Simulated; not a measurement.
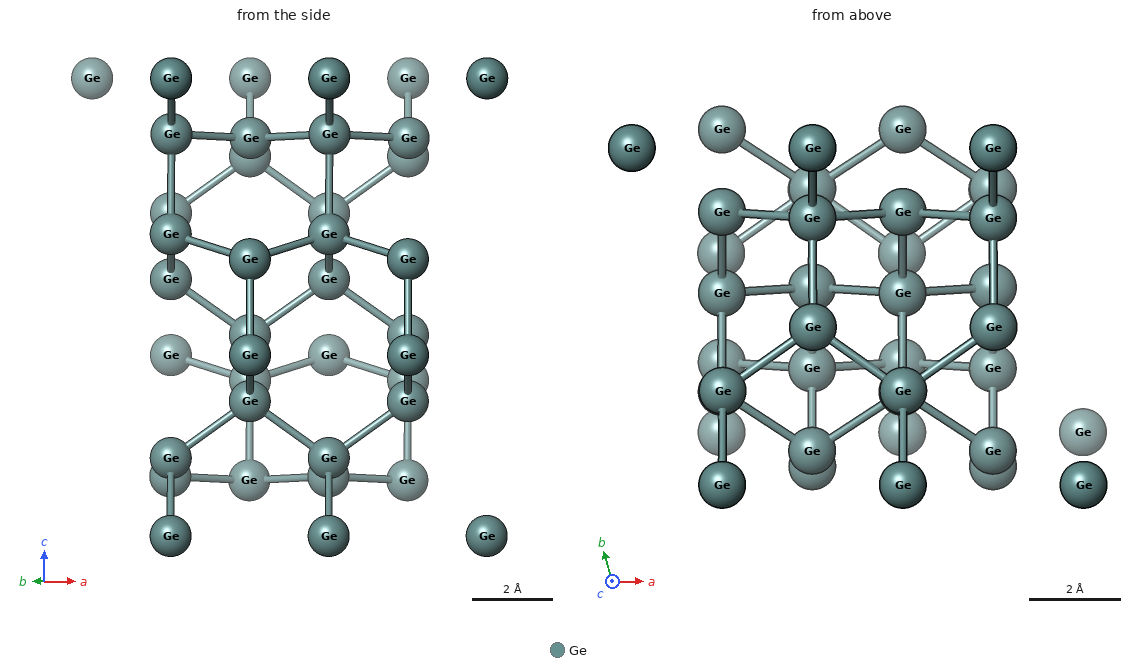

A ball-and-stick picture of a periodic slab, seen from the side and from above. The surface normal points up in side views; the vacuum is left out. 2×1 cells are drawn in the plane, with atoms at the edges repeated.

The cell holds 16 Ge. The slab was cut from bulk Ge (P6_3/mmc).

Read the thickness off the scale bar.

About 12 Å from the lowest to the highest atom.

What facet is shown?

(1 0 1).

Calculation details: unnamed code, DFT PBEsol, scalar-relativistic, plane waves, PAW; an energy cutoff of 420 eV, a 9×5×1 k-point grid, Gaussian smearing of 0.1 eV, no spin polarisation.

Predict the work functions of both surfaces.

4.55 eV on both faces.

The cell started as a structure listed in the Materials Project, from which, or from its relaxed cell, a slab was cut. The atoms were relaxed in a fixed cell with DFT PBEsol, scalar-relativistic, plane waves, PAW.

The PBEsol relaxation behind this (16 atoms in its input) needed 18 min (wall time) on 2 threads of Intel Xeon Platinum 8259CL (Skylake/Cascade Lake), with a peak memory of 2.5 GiB. The host was shared with other jobs. The program was a development build.
